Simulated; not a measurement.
# Sn4Au: from the listed structure to its properties, part 2 of 4

The task, for Sn4Au: relax cell and atoms, compute bands, density of states and charges and compare with the cell as listed.

DFT PBE, scalar-relativistic, plane waves, PAW.

### 3 The relaxation

Input file input.yaml:

```yaml
crystal:
  lattice:
    - [6.5124, 0.0, 0.0]
    - [0.0, 3.2581, 5.85325]
    - [0.0, -3.2581, 5.85325]
  atoms:
    - { symbol: Sn, position: [0.1639, 0.4603, 0.7813] }
    - { symbol: Sn, position: [0.8361, 0.7813, 0.4603] }
    - { symbol: Sn, position: [0.3361, 0.9603, 0.2813] }
    - { symbol: Sn, position: [0.6639, 0.2813, 0.9603] }
    - { symbol: Sn, position: [0.3312, 0.0233, 0.6949] }
    - { symbol: Sn, position: [0.6688, 0.6949, 0.0233] }
    - { symbol: Sn, position: [0.1688, 0.5233, 0.1949] }
    - { symbol: Sn, position: [0.8312, 0.1949, 0.5233] }
    - { symbol: Au, position: [0.0, 0.0, 0.0] }
    - { symbol: Au, position: [0.5, 0.5, 0.5] }
basis:
  ecutwfc: 420
kpoints:
  mp_grid: { grid: [6, 6, 6] }
hamiltonian:
  xc: pbe
scf:
  occupations: { method: gaussian, width: 0.1 }
output:
  forces: true
  stress: true
  eigenvalues: true
relax:
  adjacent_minimum: "off"
  f_tol: 0.005
  max_steps: 80
  cell: { stress_tol: 0.05 }
```

On the command line:

```sh
$ dft run input.yaml --threads 2 --pin off --max-ram 5120MiB --backend cpu --events-out ev --progress --plain --runs-dir out
```

The log of the run:

```text
Warning: RAYON_NUM_THREADS=2 ignored (pool sized by the plan → 2); use --threads N
Engine: dft, aarch64-unknown-linux-gnu
Pseudopotentials: kind: paw
Pseudopotential: Sn, paw, valence charge 14, recommended cutoff 420 eV (normal), Sn.paw
Pseudopotential: Au, paw, valence charge 19, recommended cutoff 420 eV (normal), Au.paw
Functional definition: PBE
  parameter kappa = 0.804
  parameter beta = 0.06672455060314922
  exchange = pbe_x(kappa = kappa, mu = beta*pi^2/3)
  correlation = pbe_c(beta = beta)
Crystal: 10 atoms, lattice volume = 248.389 Å³
Basis set: ecut = 420 eV, 4853 PW (Γ), exchange–correlation on 90×90×90 points (8 copies of the dense FFT grid, shifted against one another)
Bands: 90, of which v1, the nominal top of the filled ones, is band 75 counted from 1 (74 counted from 0)
Symmetry: 4 space group operations
Space group: Aea2 (ITA 41), of the structure as read, at distance tolerance 6.3e-5 Å
k-points: 52 of 216 (time reversal used)
Non-local potential: Sn, projectors of the file, l = 0: 2, l = 1: 2, l = 2: 2, l = 3: 2
Non-local potential: Au, projectors of the file, l = 0: 3, l = 1: 2, l = 2: 2, l = 3: 1
PAW form: soft (Blöchl's): semilocal exchange-correlation on the pseudo side does not see the compensation charge
PAW one-centre angular grid: Sn, 590 points (default); XC on 64 Gauss nodes
PAW one-centre angular grid: Au, 590 points (default); XC on 64 Gauss nodes
Initial density: superposition of atomic densities (neutral atoms: chi_scale 0, normalization atom), corrected by the library's trained network
Initial wavefunctions: pseudopotential atomic-orbital guess
Functional: x = pbe(κ = 0.804, μ = 0.2195149727645171), c = pbe(β = 0.06672455060314922)
SCF iter   1: F=—  HF=-74492.864757 eV  |F-HF|=—  |Δ(HF+E_count)|=         —  Δρ=1.69e-3  dr2=6.86e-3  ethr=1.77e-3  ⟨swp⟩=6.5  Hψ=18271  notcnv=0  defer=72
preconditioner: auto → Kerker (q_TF=auto, 2.508 Å⁻¹)  [metal: Δε(μ)=0.011 eV  Ē_g=17.765 eV  σ=0.100 eV  W_gap=0.06  n_scr=70 (ndim 8)  ℏωp=27.3 eV  f_vac=0.000  D(μ)=5.31/eV (n_scr^D=28)]
SCF iter   2: F=—  HF=-74492.865683 eV  |F-HF|=—  |Δ(HF+E_count)|=   9.26e-4  Δρ=9.75e-4  dr2=1.97e-3  ethr=4.58e-6  ⟨swp⟩=2.8  Hψ=9380  notcnv=0  defer=80
SCF iter   3: F=—  HF=-74492.866167 eV  |F-HF|=—  |Δ(HF+E_count)|=   4.84e-4  Δρ=2.90e-4  dr2=2.58e-4  ethr=1.31e-6  ⟨swp⟩=2.3  Hψ=6300  notcnv=0  defer=80
SCF iter   4: F=—  HF=-74492.866183 eV  |F-HF|=—  |Δ(HF+E_count)|=   1.58e-5  Δρ=7.24e-5  dr2=1.34e-5  ethr=1.72e-7  ⟨swp⟩=2.0  Hψ=5672  notcnv=0  defer=80
SCF iter   5: F=—  HF=-74492.866092 eV  |F-HF|=—  |Δ(HF+E_count)|=   9.05e-5  Δρ=2.24e-5  dr2=1.60e-6  ethr=8.96e-9  ⟨swp⟩=2.0  Hψ=5659  notcnv=0  defer=80
SCF iter   6: F=—  HF=-74492.866093 eV  |F-HF|=—  |Δ(HF+E_count)|=   3.54e-7  Δρ=6.81e-6  dr2=1.70e-7  ethr=1.07e-9  ⟨swp⟩=2.0  Hψ=7777  notcnv=0  defer=80
SCF iter   7: F=-74492.866093 eV  HF=-74492.866093 eV  |F-HF|=9.90e-10  |Δ(HF+E_count)|=   3.94e-8  Δρ=2.42e-6  dr2=2.63e-8  ethr=6.67e-11  ⟨swp⟩=9.9  Hψ=20071  notcnv=0
SCF 1 converged in 7 iterations: F = -74492.866093 eV  dr2 = 2.63e-8
relax step   1: F+E_penalty+E_count = -74492.86609281 eV  Δ(F+E_penalty+E_count) = +0.000e0 eV  max|allowed force component| = 4.565e-1 eV/Å  Δτ_max = 0.0000 Å  P = +3.946 GPa  Ω = 248.389 Å³  (7 SCF iters, dr2 threshold 1.00e-7 eV, accepted)
Crystal: 10 atoms, lattice volume = 275.882 Å³
Basis set: ecut = 420 eV, 5381 PW (Γ), exchange–correlation on 90×90×90 points (8 copies of the dense FFT grid, shifted against one another)
Initial density: handed on by an earlier stage of this run
Initial wavefunctions: those handed on with the density
iter 1 solved again at ethr=6.61e-4 eV; its pass at ethr=3.10e-3 eV (dr2=9.91e-1 eV) is discarded
SCF iter   1: F=—  HF=-74493.212787 eV  |F-HF|=—  |Δ(HF+E_count)|=         —  Δρ=1.21e-2  dr2=9.96e-1  ethr=6.61e-4  ⟨swp⟩=1.9  Hψ=26037  notcnv=0
preconditioner: auto → Kerker (q_TF=auto, 2.465 Å⁻¹)  [metal: Δε(μ)=0.007 eV  Ē_g=17.380 eV  σ=0.100 eV  W_gap=0.04  n_scr=70 (ndim 8)  ℏωp=25.9 eV  f_vac=0.001  D(μ)=5.52/eV (n_scr^D=28)]
SCF iter   2: F=—  HF=-74493.035564 eV  |F-HF|=—  |Δ(HF+E_count)|=   1.77e-1  Δρ=5.11e-3  dr2=1.90e-1  ethr=6.61e-4  ⟨swp⟩=2.0  Hψ=6411  notcnv=0
SCF iter   3: F=—  HF=-74492.997271 eV  |F-HF|=—  |Δ(HF+E_count)|=   3.83e-2  Δρ=1.90e-3  dr2=2.70e-2  ethr=1.27e-4  ⟨swp⟩=1.5  Hψ=5526  notcnv=0  defer=1
SCF iter   4: F=—  HF=-74492.992006 eV  |F-HF|=—  |Δ(HF+E_count)|=   5.26e-3  Δρ=4.51e-4  dr2=1.35e-3  ethr=1.80e-5  ⟨swp⟩=2.0  Hψ=8197  notcnv=0  defer=1
SCF iter   5: F=—  HF=-74492.991737 eV  |F-HF|=—  |Δ(HF+E_count)|=   2.69e-4  Δρ=1.74e-4  dr2=2.07e-4  ethr=9.02e-7  ⟨swp⟩=2.0  Hψ=5517  notcnv=0  defer=1
SCF iter   6: F=—  HF=-74492.991614 eV  |F-HF|=—  |Δ(HF+E_count)|=   1.23e-4  Δρ=5.76e-5  dr2=1.64e-5  ethr=1.38e-7  ⟨swp⟩=2.0  Hψ=5577  notcnv=0  defer=1
SCF iter   7: F=—  HF=-74492.991612 eV  |F-HF|=—  |Δ(HF+E_count)|=   1.40e-6  Δρ=2.14e-5  dr2=2.02e-6  ethr=1.09e-8  ⟨swp⟩=2.0  Hψ=7777  notcnv=0  defer=1
SCF iter   8: F=-74492.991612 eV  HF=-74492.991612 eV  |F-HF|=1.35e-7  |Δ(HF+E_count)|=   6.81e-8  Δρ=7.70e-6  dr2=3.40e-7  ethr=6.67e-10  ⟨swp⟩=10.9  Hψ=20932  notcnv=0
SCF 2 converged in 8 iterations: F = -74492.991612 eV  dr2 = 3.40e-7
relax step   2: F+E_penalty+E_count = -74492.99161212 eV  Δ(F+E_penalty+E_count) = -1.255e-1 eV  max|allowed force component| = 1.015e-1 eV/Å  Δτ_max = 0.0674 Å  P = -2.253 GPa  Ω = 275.882 Å³  energy of the carried Pulay correction = -7.165e-3 eV  (8 SCF iters, dr2 threshold 1.00e-6 eV, accepted)
Crystal: 10 atoms, lattice volume = 265.901 Å³
Basis set: ecut = 420 eV, 5173 PW (Γ), exchange–correlation on 90×90×90 points (8 copies of the dense FFT grid, shifted against one another)
iter 1 solved again at ethr=6.97e-5 eV; its pass at ethr=3.10e-3 eV (dr2=1.05e-1 eV) is discarded
SCF iter   1: F=—  HF=-74493.101024 eV  |F-HF|=—  |Δ(HF+E_count)|=         —  Δρ=4.02e-3  dr2=1.07e-1  ethr=6.97e-5  ⟨swp⟩=1.3  Hψ=21388  notcnv=0
preconditioner: auto → Kerker (q_TF=auto, 2.480 Å⁻¹)  [metal: Δε(μ)=0.006 eV  Ē_g=17.482 eV  σ=0.100 eV  W_gap=0.03  n_scr=70 (ndim 8)  ℏωp=26.4 eV  f_vac=0.000  D(μ)=5.52/eV (n_scr^D=28)]
SCF iter   2: F=—  HF=-74493.082207 eV  |F-HF|=—  |Δ(HF+E_count)|=   1.88e-2  Δρ=1.40e-3  dr2=1.45e-2  ethr=6.97e-5  ⟨swp⟩=2.0  Hψ=5276  notcnv=0
SCF iter   3: F=—  HF=-74493.079756 eV  |F-HF|=—  |Δ(HF+E_count)|=   2.45e-3  Δρ=6.41e-4  dr2=2.53e-3  ethr=9.67e-6  ⟨swp⟩=2.0  Hψ=5117  notcnv=0
SCF iter   4: F=—  HF=-74493.079223 eV  |F-HF|=—  |Δ(HF+E_count)|=   5.33e-4  Δρ=1.18e-4  dr2=9.26e-5  ethr=1.69e-6  ⟨swp⟩=2.0  Hψ=8593  notcnv=0
SCF iter   5: F=—  HF=-74493.079115 eV  |F-HF|=—  |Δ(HF+E_count)|=   1.07e-4  Δρ=4.69e-5  dr2=9.21e-6  ethr=6.17e-8  ⟨swp⟩=2.0  Hψ=5830  notcnv=0
SCF iter   6: F=-74493.079114 eV  HF=-74493.079115 eV  |F-HF|=3.00e-7  |Δ(HF+E_count)|=   6.90e-7  Δρ=1.16e-5  dr2=7.04e-7  ethr=6.67e-10  ⟨swp⟩=8.5  Hψ=21133  notcnv=0
SCF 3 converged in 6 iterations: F = -74493.079114 eV  dr2 = 7.04e-7
relax step   3: F+E_penalty+E_count = -74493.07911436 eV  Δ(F+E_penalty+E_count) = -8.750e-2 eV  max|allowed force component| = 8.543e-2 eV/Å  Δτ_max = 0.0059 Å  P = -0.402 GPa  Ω = 265.901 Å³  energy of the carried Pulay correction = -4.652e-3 eV  (6 SCF iters, dr2 threshold 1.00e-6 eV, accepted)
[... 11 lines left out ...]
relax step   4: F+E_penalty+E_count = -74493.08596254 eV  Δ(F+E_penalty+E_count) = -6.848e-3 eV  max|allowed force component| = 2.906e-3 eV/Å  Δτ_max = 0.0259 Å  P = -0.012 GPa  Ω = 264.009 Å³  energy of the carried Pulay correction = -4.165e-3 eV  (6 SCF iters, dr2 threshold 5.48e-7 eV, accepted)
Basis set: ecut = 420 eV, 5153 PW (Γ), exchange–correlation on 90×96×96 points (8 copies of the dense FFT grid, shifted against one another)
Initial wavefunctions: pseudopotential atomic-orbital guess (no wavefunctions were taken with the density)
iter 1 solved again at ethr=3.18e-8 eV; its pass at ethr=3.10e-3 eV (dr2=4.78e-5 eV) is discarded
SCF iter   1: F=—  HF=-74493.089490 eV  |F-HF|=—  |Δ(HF+E_count)|=         —  Δρ=1.46e-4  dr2=3.44e-6  ethr=3.18e-8  ⟨swp⟩=4.0  Hψ=32760  notcnv=0
preconditioner: auto → Kerker (q_TF=auto, 2.483 Å⁻¹)  [metal: Δε(μ)=0.016 eV  Ē_g=17.519 eV  σ=0.100 eV  W_gap=0.09  n_scr=70 (ndim 8)  ℏωp=26.5 eV  f_vac=0.000  D(μ)=5.55/eV (n_scr^D=28)]
SCF iter   2: F=—  HF=-74493.089702 eV  |F-HF|=—  |Δ(HF+E_count)|=   2.12e-4  Δρ=7.38e-5  dr2=9.10e-7  ethr=2.29e-9  ⟨swp⟩=2.6  Hψ=9641  notcnv=0
SCF iter   3: F=—  HF=-74493.089797 eV  |F-HF|=—  |Δ(HF+E_count)|=   9.50e-5  Δρ=1.20e-5  dr2=8.28e-8  ethr=6.07e-10  ⟨swp⟩=2.0  Hψ=8585  notcnv=0
SCF iter   4: F=—  HF=-74493.089799 eV  |F-HF|=—  |Δ(HF+E_count)|=   2.06e-6  Δρ=1.57e-6  dr2=1.37e-8  ethr=5.52e-11  ⟨swp⟩=2.0  Hψ=6095  notcnv=0
SCF iter   5: F=—  HF=-74493.089799 eV  |F-HF|=—  |Δ(HF+E_count)|=   7.23e-9  Δρ=7.64e-7  dr2=3.95e-9  ethr=9.13e-12  ⟨swp⟩=2.1  Hψ=5497  notcnv=0
SCF iter   6: F=—  HF=-74493.089799 eV  |F-HF|=—  |Δ(HF+E_count)|=   1.19e-9  Δρ=2.89e-7  dr2=3.99e-10  ethr=2.63e-12  ⟨swp⟩=2.0  Hψ=6031  notcnv=0
SCF iter   7: F=-74493.089799 eV  HF=-74493.089799 eV  |F-HF|=1.46e-11  |Δ(HF+E_count)|=  4.37e-11  Δρ=6.72e-8  dr2=1.69e-11  ethr=1.00e-12  ⟨swp⟩=5.6  Hψ=16088  notcnv=0
SCF 5 converged in 7 iterations: F = -74493.089799 eV  dr2 = 1.69e-11
relax step   5: F+E_penalty+E_count = -74493.08979892 eV  Δ(F+E_penalty+E_count) = -3.836e-3 eV  max|allowed force component| = 2.822e-3 eV/Å  Δτ_max = 0.0000 Å  P = -0.018 GPa  Ω = 264.009 Å³  stress off target by 4.04e-2 GPa  SCF on the basis re-selected at this cell (its energy is not comparable with the rows above)  (7 SCF iters)
basis re-selected at this cell: Δ(F+E_penalty+E_count) = -3.836e-3 eV, ΔP = -0.007 GPa vs the last step (what re-selecting the basis moved, of the pressure what is left beyond the Pulay correction that the steps carried, after the strain that the cell walked since its last selection, with what the two solves' SCF thresholds leave and, on support functions, any second-order correction that the steps lacked; it is no measure of the basis error at this ecutwfc). The dense FFT grid was sized anew with the basis: this SCF ran on 45×48×48 points, the steps before it on 45×45×45, so part of this shift can come from that change (see relax.cell in the input reference). This SCF's stress stands 4.04e-2 GPa from its target on what of the cell is left free (relax.cell.stress_tol is 5.00e-2 GPa) and its largest allowed force component is 2.82e-3 eV/Å (relax.f_tol is 5.00e-3 eV/Å): within both
SCF converged after 7 iterations
Free energy (F): -74493.089799 eV
Harris-Foulkes:  -74493.089799 eV  (|F-HF|=1.46e-11)
Internal energy: -74493.062055 eV  (E = F + TS)
E sigma→0 (E₀):  -74493.075927 eV
Entropy (-TS):   -0.027744 eV (-2.774 meV/atom)
Fermi energy:    11.495752 eV
--- Per-component energies (eV) ---
  E_band       = -1371.732025
  E_kinetic    = 2695.246527
  E_local      = -12370.520379  (includes V_loc(G=0)·N_el)
  E_nonlocal   = -116.645748
  E_hartree    = 6646.069375
  E_xc         = -3517.716338
  E_vxc        = -1319.678324  (∫ρ·V_xc dr)
  E_paw        = -52495.388379  (= ΣΔE_a)
  E_vpaw       = -3552.276086  (= ΣTr[D̂ρ^β])
  E_aug_tail   = 0.002858  (compensation charges beyond the density's cutoff)
  E_ewald      = -15334.109971
  E_smearing   = -0.027744  (= −TS)
  E_closure    = 0.000000  (closes the sum)
  Σ components = -74493.089799   (vs F -74493.089799, Δ=0.00e0)
--- Forces (eV/Å), atoms counted from 1 ---
  atom   1  Sn     0.00006056    -0.00221692     0.00260798
  atom   2  Sn    -0.00006056     0.00221692     0.00260798
  atom   3  Sn    -0.00006056    -0.00221692     0.00260798
  atom   4  Sn     0.00006056     0.00221692     0.00260798
  atom   5  Sn     0.00062344     0.00156136    -0.00119705
  atom   6  Sn    -0.00062344    -0.00156136    -0.00119705
  atom   7  Sn    -0.00062344     0.00156136    -0.00119705
  atom   8  Sn     0.00062344    -0.00156136    -0.00119705
  atom   9  Au     0.00000000     0.00000000    -0.00282256
  atom  10  Au     0.00000000     0.00000000    -0.00282256
  max |Σ_I F_I| component: 1.42e-6 eV/Å
--- Stress (GPa, compression-positive) ---
       -0.024363       0.000000       0.000000
        0.000000      -0.040358       0.000000
        0.000000       0.000000       0.009955
  P = ⅓ Tr σ = -0.0183 GPa (-0.183 kbar)
--- Band table (eV; the first three rows and the last of 52) ---
  k-point 0: bands = ["-94.8450", "-94.8450", "-46.2830", "-46.2830", "-46.2780", "-46.2780", "-46.2244", "-46.2243", "-10.1470", "-10.1399", "-10.1213", "-10.1034", "-10.0983", "-10.0976", "-10.0947", "-10.0829", "-10.0787", "-10.0782", "-10.0781", "-10.0759", "-10.0599", "-10.0484", "-10.0421", "-10.0394", "-10.0367", "-10.0352", "-10.0340", "-10.0289", "-10.0262", "-10.0161", "-10.0062", "-10.0050", "-10.0037", "-10.0004", "-9.9918", "-9.9868", "-9.9864", "-9.9678", "-9.9637", "-9.9592", "-9.9577", "-9.9537", "-9.9533", "-9.9488", "-9.9341", "-9.9291", "-9.9070", "-9.8990", "0.6614", "3.7480", "4.0089", "4.1139", "4.1553", "4.7482", "4.8569", "5.2070", "5.7850", "5.8683", "6.2111", "6.2126", "6.3607", "6.5242", "6.5970", "6.8274", "7.0658", "7.3504", "7.5447", "8.5273", "8.6629", "9.2654", "9.2713", "9.4510", "10.2049", "10.4762", "10.5472", "10.6308", "11.1896", "11.3733", "11.8526", "14.3735", "14.5176", "15.2763", "15.6136", "15.8130", "16.0266", "16.1812", "16.2389", "16.8980", "17.1301", "17.2239"]
  k-point 1: bands = ["-94.8450", "-94.8450", "-46.2830", "-46.2830", "-46.2780", "-46.2780", "-46.2244", "-46.2243", "-10.1445", "-10.1373", "-10.1227", "-10.1117", "-10.1040", "-10.0969", "-10.0931", "-10.0824", "-10.0793", "-10.0754", "-10.0679", "-10.0647", "-10.0571", "-10.0509", "-10.0496", "-10.0443", "-10.0361", "-10.0358", "-10.0325", "-10.0242", "-10.0193", "-10.0179", "-10.0135", "-10.0064", "-10.0049", "-10.0012", "-9.9872", "-9.9852", "-9.9805", "-9.9793", "-9.9687", "-9.9668", "-9.9545", "-9.9519", "-9.9486", "-9.9439", "-9.9409", "-9.9234", "-9.9109", "-9.9012", "0.7905", "3.5935", "3.7981", "3.9738", "3.9987", "4.5582", "4.9323", "5.2228", "5.9880", "6.0111", "6.2938", "6.2954", "6.4805", "6.5701", "6.6006", "6.8568", "7.2394", "7.3761", "7.5450", "8.2241", "8.6600", "9.0515", "9.2813", "9.5586", "9.6932", "10.6327", "10.8574", "11.2867", "11.4037", "12.0812", "12.6003", "13.1630", "14.0374", "14.8721", "15.3335", "15.8258", "15.9289", "16.1687", "16.2693", "16.4319", "16.6354", "17.3102"]
  k-point 2: bands = ["-94.8450", "-94.8450", "-46.2830", "-46.2830", "-46.2780", "-46.2780", "-46.2243", "-46.2243", "-10.1395", "-10.1338", "-10.1255", "-10.1203", "-10.1023", "-10.0988", "-10.0960", "-10.0767", "-10.0753", "-10.0733", "-10.0667", "-10.0539", "-10.0536", "-10.0517", "-10.0438", "-10.0418", "-10.0383", "-10.0359", "-10.0335", "-10.0253", "-10.0217", "-10.0198", "-10.0115", "-10.0091", "-10.0049", "-9.9983", "-9.9965", "-9.9866", "-9.9823", "-9.9768", "-9.9731", "-9.9661", "-9.9589", "-9.9530", "-9.9456", "-9.9425", "-9.9399", "-9.9227", "-9.9149", "-9.9061", "1.1755", "2.6523", "3.7216", "3.7666", "4.0798", "4.5473", "4.9912", "5.2368", "5.9217", "6.2114", "6.3099", "6.5184", "6.5365", "6.6022", "6.6781", "6.8682", "7.2806", "7.2869", "7.7604", "8.2872", "8.7095", "8.9665", "9.1909", "9.2510", "10.4410", "10.9345", "11.0287", "11.6700", "12.3449", "12.5650", "12.9501", "13.1154", "14.1783", "14.4852", "14.7234", "14.8942", "15.1491", "15.5662", "15.6703", "15.9382", "16.2518", "16.4839"]
  k-point 51: bands = ["-94.8450", "-94.8450", "-46.2830", "-46.2830", "-46.2780", "-46.2780", "-46.2243", "-46.2243", "-10.1351", "-10.1351", "-10.1205", "-10.1205", "-10.0891", "-10.0891", "-10.0784", "-10.0784", "-10.0717", "-10.0717", "-10.0569", "-10.0569", "-10.0554", "-10.0554", "-10.0469", "-10.0469", "-10.0367", "-10.0367", "-10.0322", "-10.0322", "-10.0247", "-10.0247", "-10.0146", "-10.0146", "-10.0041", "-10.0041", "-9.9778", "-9.9778", "-9.9778", "-9.9778", "-9.9707", "-9.9707", "-9.9682", "-9.9682", "-9.9425", "-9.9425", "-9.9393", "-9.9393", "-9.9158", "-9.9158", "2.4232", "2.4232", "2.7202", "2.7202", "4.2233", "4.2233", "5.1177", "5.1177", "6.0349", "6.0349", "6.4213", "6.4213", "6.6269", "6.6269", "6.6812", "6.6812", "6.9579", "6.9579", "9.2769", "9.2769", "9.4102", "9.4102", "10.5009", "10.5009", "10.9254", "10.9254", "11.6270", "11.6270", "12.1445", "12.1445", "12.4379", "12.4379", "12.6581", "12.6581", "13.3564", "13.3564", "15.0011", "15.0011", "15.8186", "15.8186", "16.0399", "16.0399"]
--- Relaxed structure (4 steps of the walk, 4 accepted, 1 SCFs on fresh bases) ---
  F+E_penalty+E_count = -74493.08979892 eV   max|allowed force component| = 2.822e-3 eV/Å   (the final SCF, on the basis selected at the relaxed cell)
  cell:  # Å, volume = 264.0091 Å³
    - [6.609694147643549, 0.0, 0.0]
    - [0.0, 3.3298215248085214, 5.997724889814939]
    - [0.0, -3.3298215248085214, 5.997724889814939]
  atoms:
    - { symbol: Sn, position: [0.16601761243839178, 0.4575471350444274, 0.7857360733466963] }
    - { symbol: Sn, position: [0.833982387561608, 0.7857360733466963, 0.4575471350444274] }
    - { symbol: Sn, position: [0.3339823875616083, 0.9575471350444276, 0.2857360733466962] }
    - { symbol: Sn, position: [0.666017612438392, 0.2857360733466962, 0.9575471350444276] }
    - { symbol: Sn, position: [0.3339063114917427, 0.026408424351821447, 0.6980748662778155] }
    - { symbol: Sn, position: [0.6660936885082571, 0.6980748662778155, 0.026408424351821447] }
    - { symbol: Sn, position: [0.1660936885082573, 0.5264084243518214, 0.19807486627781545] }
    - { symbol: Sn, position: [0.8339063114917429, 0.19807486627781545, 0.5264084243518214] }
    - { symbol: Au, position: [-3.3296547278591745e-20, -0.007966499020760446, -0.007966499020760446] }
    - { symbol: Au, position: [0.5, 0.4920335009792396, 0.4920335009792396] }
```

Wall time 6.1 min (2 threads of Arm Neoverse V2, shared host); peak memory 1.1 GiB.

Step by step:

```csv
step,energy from step 1 (eV/cell),largest force component (eV/Å),pressure (GPa),volume (Å³)
1,0.0000,0.4565,3.95,248.39
2,-0.1255,0.1015,-2.25,275.88
3,-0.2130,0.0854,-0.40,265.90
4,-0.2199,0.0029,-0.01,264.01
5,-0.2237,0.0028,-0.02,264.01
```

Step 1 is the start. Step 5 repeats the geometry before it on a plane-wave basis chosen anew for that cell, so its energy need not be comparable with the rows above.

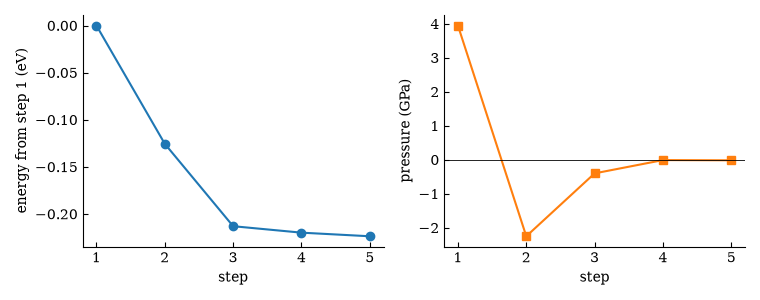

Energy and pressure along the relaxation.

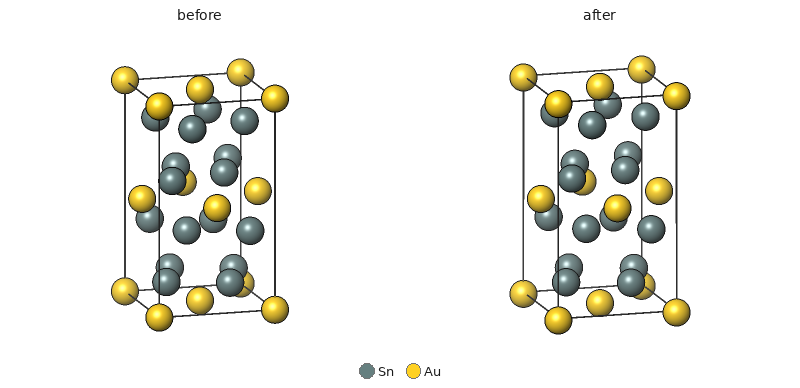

Before and after, at one scale.

Lengths and angles in the start's conventional setting:

|  | before | after | change |
| --- | --- | --- | --- |
| a (Å) | 6.512 | 6.610 | +1.5 % |
| b (Å) | 6.516 | 6.660 | +2.2 % |
| c (Å) | 11.707 | 11.995 | +2.5 % |
| volume (Å³/atom) | 24.84 | 26.40 | +6.3 % |
| shortest distance (Å) | 2.808 | 2.913 | +3.7 % |
| space group (0.01 Å) | Aea2 | Ccce | changed |

The run keeps the 4 symmetry operations of the start, so it could not have lowered the symmetry.

[end of part 2 of 4]
